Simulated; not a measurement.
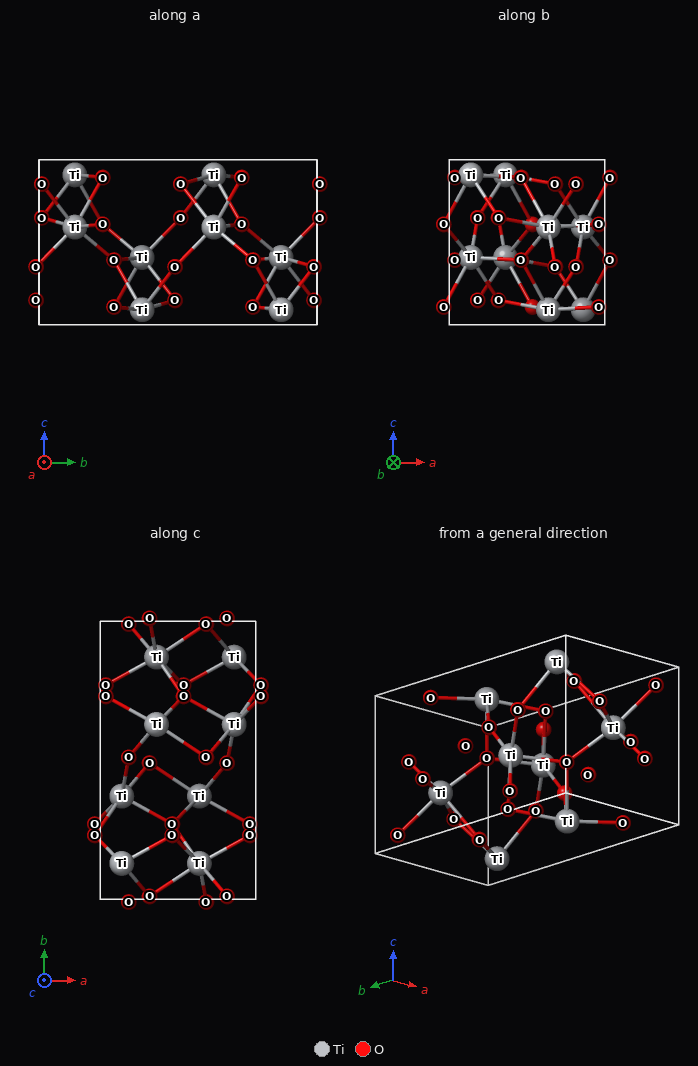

Structure drawing (ball-and-stick), viewed along the a axis, along the b axis, along the c axis and from a general direction. The frame is the conventional unit cell; atoms at its boundary are shown with their periodic copies.

Lattice: a = 5.170 Å, b = 9.258 Å, c = 5.503 Å, α = 90.00°, β = 90.00°, γ = 90.00°.

A stick is drawn for O–Ti up to 2.39 Å (cut-off distances).

Question: Work out the formula from the picture.

Answer: TiO2. The cell holds 8 Ti, 16 O, counting shared atoms by their share.

Question: How many neighbours does O have, and of what kind?

Answer: Each O has three Ti at about 1.9 to 2.1 Å.

Question: To which atoms is each Ti bonded?

Answer: Six O in a distorted octahedral arrangement at about 1.9 to 2.1 Å. Some metal-metal contacts may not be counted.

Question: In how many dimensions do the bonds extend?

Answer: The bonds build a three-dimensional framework.

Starting structure: a structure as deposited in the Crystallography Open Database. The geometry was optimised with DFT PBE, scalar-relativistic, plane waves, PAW.

Time and hardware: a run of the PBE cell relaxation behind this (24 atoms in its input) needed 3.3 min (wall time) on 4 threads of Intel Xeon at 2.5 GHz (Skylake/Cascade Lake), with a peak memory of 1.7 GiB. The host was shared, so the time is rough. The program was a development build.
